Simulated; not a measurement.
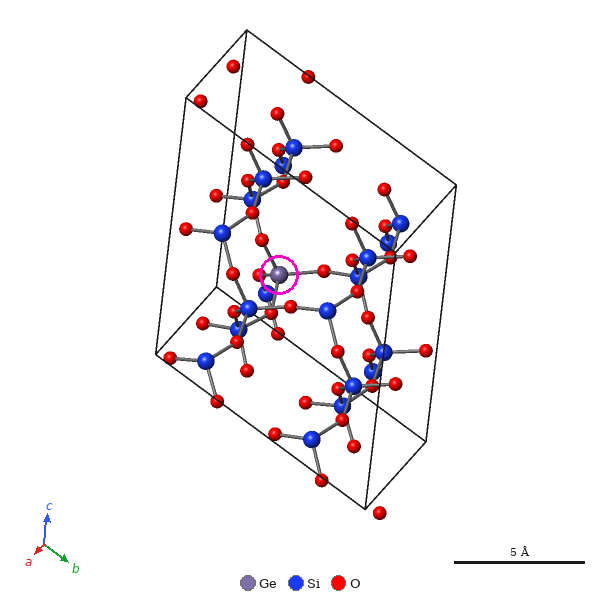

We look at a ball-and-stick model of the crystal slightly off an axis. The edges of the supercell are marked. The host is SiO$_{2}$, in a cell of 48 sites, and the cell is neutral. A ring marks the defect's site.

**Describe the defect.**

Germanium on a silicon site (a substitutional impurity). It is bonded to four O in a tetrahedral arrangement at about 1.8 Å.

The atoms were relaxed in the host's cell with the program, DFT PBE, scalar-relativistic, plane waves, PAW.

The PBE relaxation behind this (48 atoms in its input) took 75 s on 8 threads of Intel Xeon at 2.5 GHz (Skylake/Cascade Lake), with a peak memory of 2.8 GiB. The machine was shared, so the time is rough. The program was a development build.
